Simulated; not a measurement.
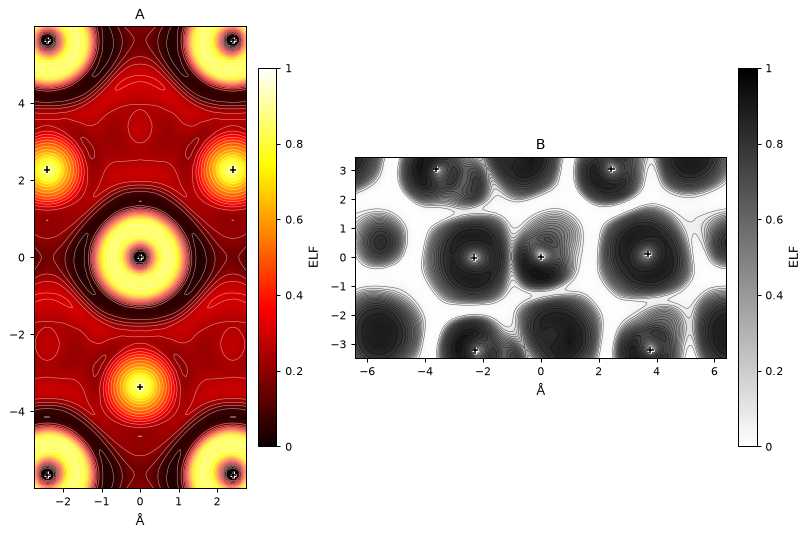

The electron localisation function of 2 systems, each on a plane through atoms (crosses mark nuclei in the plane).

These are results of DFT r2SCAN, scalar-relativistic, plane waves, PAW, not measurements.

System 1: NClO, the (111) plane of the conventional cell. Space group Pnma; a cell that goes back to a database of computed crystals (as listed there, or changed since), not necessarily the ambient phase; started from the database_62 prototype, which need not be the ambient phase.

```
N Cl O
1.0
    11.43883    0.00000    0.00000
     0.00000    4.96427    0.00000
     0.00000    0.00000    4.04287
N Cl O
4 4 4
Direct
  0.65771 0.25000 0.71019
  0.84229 0.75000 0.21019
  0.34229 0.75000 0.28981
  0.15771 0.25000 0.78981
  0.84884 0.25000 0.52480
  0.65116 0.75000 0.02480
  0.15116 0.75000 0.47520
  0.34884 0.25000 0.97520
  0.59508 0.25000 0.50234
  0.90492 0.75000 0.00234
  0.40492 0.75000 0.49766
  0.09508 0.25000 0.99766
```

System 2: SrAg$_{2}$, the (011) plane of the conventional cell. Space group Imma.

```cif
data_structure
_symmetry_space_group_name_H-M 'P 1'
_symmetry_Int_Tables_number 1
_cell_length_a 4.8203
_cell_length_b 7.7123
_cell_length_c 8.2372
_cell_angle_alpha 90.000
_cell_angle_beta 90.000
_cell_angle_gamma 90.000
_cell_volume 306.22
loop_
_atom_site_label
_atom_site_type_symbol
_atom_site_fract_x
_atom_site_fract_y
_atom_site_fract_z
_atom_site_occupancy
Sr1 Sr 0.00000 0.25000 0.04452 1
Sr2 Sr 0.50000 0.75000 0.54452 1
Sr3 Sr 0.50000 0.25000 0.45548 1
Sr4 Sr 0.00000 0.75000 0.95548 1
Ag1 Ag 0.00000 0.55550 0.33680 1
Ag2 Ag 0.50000 0.05550 0.83680 1
Ag3 Ag 0.00000 0.94450 0.33680 1
Ag4 Ag 0.50000 0.44450 0.83680 1
Ag5 Ag 0.00000 0.44450 0.66320 1
Ag6 Ag 0.50000 0.94450 0.16320 1
Ag7 Ag 0.00000 0.05550 0.66320 1
Ag8 Ag 0.50000 0.55550 0.16320 1
```

### Match each panel to its system.

Panel A is system 2, SrAg$_{2}$: the plane holds Sr and Ag. Sr–Ag (3.31 Å): the ELF is about 0.10 at the midpoint (no shared electron pair shows on this line). Panel B is system 1, NClO: the plane holds N, Cl and O. N–Cl (2.31 Å): the ELF is about 0.45 at the midpoint and 0.35 at its lowest between the atoms.

Of two timed runs behind this (r2SCAN cell relaxation; inputs of 6 to 12 atoms), the shorter needed 15 min of wall time and the longer 19 min, on one thread of Arm Neoverse V1 or Arm Neoverse V2. Launch command: `dft run input.yaml --threads 1 --pin off --max-ram 2560MiB --backend cpu --events-out ev --progress --plain --runs-dir out`. The hosts were shared, so the times are rough. The program was a development build.
